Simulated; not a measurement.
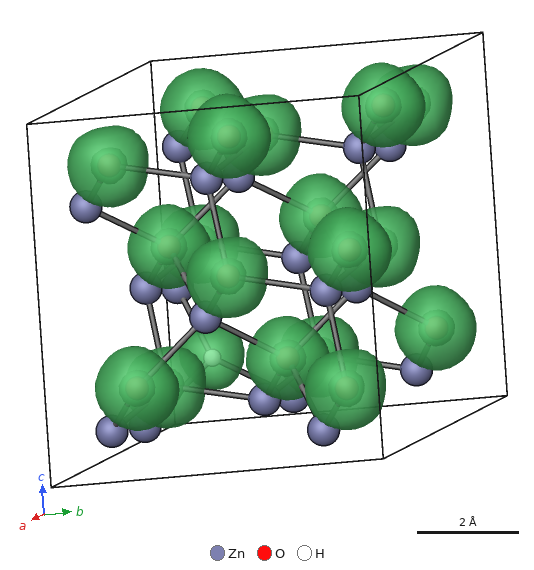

Figure. Zn18HO18 (cell with a defect). Isosurface of the ELF at 0.7 (green), seen slightly off an axis. Core shells and regions of very low density are left out. Sticks mark near contacts.

Spin-polarised.

These are results of an electronic-structure code, DFT PBE, scalar-relativistic, plane waves, PAW, not measurements.

In a PAW calculation such maps are meaningful between the atoms, not at the nuclei.

Input file:

```
crystal:
  lattice:
    - [-4.9190862085, 2.8400357467, 5.2932332271]
    - [-1.0e-10, -5.6800714933, 5.2932332271]
    - [4.9190862085, 2.8400357466, 5.2932332271]
  atoms:
    - { symbol: Zn, position: [0.3890903592, 0.7224236925, 0.3890903592] }
    - { symbol: Zn, position: [0.7224236925, 0.3890903592, 0.3890903592] }
    - { symbol: Zn, position: [0.0557570258, 0.7224236925, 0.7224236925] }
    - { symbol: Zn, position: [0.0543428991, 0.0515758263, 0.3967020804], spin: 0.143 }
    - { symbol: Zn, position: [0.3890903592, 0.3890903592, 0.7224236925] }
    - { symbol: Zn, position: [0.7224236925, 0.7224236925, 0.0557570258] }
    - { symbol: Zn, position: [0.7224236925, 0.0557570258, 0.7224236925] }
    - { symbol: Zn, position: [0.0529232407, 0.374455239, 0.0448688732], spin: 0.143 }
    - { symbol: Zn, position: [0.3824016574, 0.0654731668, 0.0465855271], spin: 0.143 }
    - { symbol: Zn, position: [0.4446459147, 0.4446459147, 0.1113125814] }
    - { symbol: Zn, position: [0.777979248, 0.1113125814, 0.1113125814] }
    - { symbol: Zn, position: [0.1113125814, 0.4446459147, 0.4446459147] }
    - { symbol: Zn, position: [0.1113125814, 0.777979248, 0.1113125814] }
    - { symbol: Zn, position: [0.4446459147, 0.1113125814, 0.4446459147] }
    - { symbol: Zn, position: [0.777979248, 0.4446459147, 0.777979248] }
    - { symbol: Zn, position: [0.777979248, 0.777979248, 0.4446459147] }
    - { symbol: Zn, position: [0.1113125814, 0.1113125814, 0.777979248] }
    - { symbol: Zn, position: [0.4446459147, 0.777979248, 0.777979248] }
    - { symbol: O, position: [0.5154574186, 0.848790752, 0.5154574186] }
    - { symbol: O, position: [0.848790752, 0.5154574186, 0.5154574186] }
    - { symbol: O, position: [0.1821240853, 0.848790752, 0.848790752] }
    - { symbol: O, position: [0.1821240853, 0.1821240853, 0.5154574186] }
    - { symbol: O, position: [0.5154574186, 0.5154574186, 0.848790752] }
    - { symbol: O, position: [0.848790752, 0.848790752, 0.1821240853] }
    - { symbol: O, position: [0.848790752, 0.1821240853, 0.848790752] }
    - { symbol: O, position: [0.1821240853, 0.5154574186, 0.1821240853] }
    - { symbol: O, position: [0.5154574186, 0.1821240853, 0.1821240853] }
    - { symbol: O, position: [0.5710129742, 0.5710129742, 0.2376796408] }
    - { symbol: O, position: [0.8981532451, 0.2369739767, 0.2546838205], spin: 0.143 }
    - { symbol: O, position: [0.2376796408, 0.5710129742, 0.5710129742] }
    - { symbol: O, position: [0.2344159183, 0.9163265546, 0.2267686398], spin: 0.143 }
    - { symbol: O, position: [0.5710129742, 0.2376796408, 0.5710129742] }
    - { symbol: O, position: [0.9043463075, 0.5710129742, 0.9043463075] }
    - { symbol: O, position: [0.9043463075, 0.9043463075, 0.5710129742] }
    - { symbol: O, position: [0.2451076668, 0.225354551, 0.9032915747], spin: 0.143 }
    - { symbol: O, position: [0.5710129742, 0.9043463075, 0.9043463075] }
    - { symbol: H, position: [0.1439532719, 0.1383235416, 0.1490276749], spin: 0.143 }
  host:
    lattice:
      - [3.2793908057, 0.0, 0.0]
      - [-1.6396954028, 2.8400357467, 0.0]
      - [0.0, 0.0, 5.2932332271]
    atoms:
      - { symbol: Zn, position: [0.6666666667, 0.3333333333, 0.5006044108] }
      - { symbol: Zn, position: [0.3333333333, 0.6666666667, 0.0006044108] }
      - { symbol: O, position: [0.6666666667, 0.3333333333, 0.8797055892] }
      - { symbol: O, position: [0.3333333333, 0.6666666667, 0.3797055892] }
basis:
  ecutwfc: 420
  xc_grid: 2
kpoints:
  mp_grid: { grid: [2, 2, 2], shift: [0.5, 0.5, 0.5] }
hamiltonian:
  xc: pbe
scf:
  occupations: { method: gaussian, width: 0.01 }
output:
  forces: true
  stress: false
  eigenvalues: true
  populations: true
  charged_corrections:
    defect_position: [0.15277778, 0.15277778, 0.15277778]
    epsilon: [[10.5525, 0.0, 0.0], [0.0, 10.5525, 0.0], [0.0, 0.0, 11.5867]]
  write_density: true
  write_potential: true
  elf: true
  volumetric_format: npy
magnetization:
  spin_polarized: true
relax:
  adjacent_minimum: "off"
  f_tol: 0.025
  max_steps: 45
```

Launched as:

```sh
dft run input.yaml --threads 4 --pin off --max-ram 10240MiB --backend cpu --events-out ev --progress --plain --runs-dir out
```

The fields are those of the run's last geometry, not of the input's.

> Describe the localisation domains.

At this value the surface marks out one region around a hydrogen nucleus and 18 regions wrapped around O (the valence shell of each), counted in one cell of 37 atoms. Regions shared between cells count once.

Values along some short contacts:
Zn–H (1.94 Å): the ELF climbs to about 1 towards the hydrogen. Zn–O (1.98 Å): the ELF peaks at about 0.85 in the valence shell of O, 0.6 Å from its nucleus, and is about 0.25 at the midpoint; no localised pair shows between them.

The PBE relaxation behind this (37 atoms in its input) needed 6.8 min on 4 threads of AMD EPYC 7R43 (Zen 3), with a peak memory of 2.2 GiB. The machine was shared with other jobs. The program was a development build.
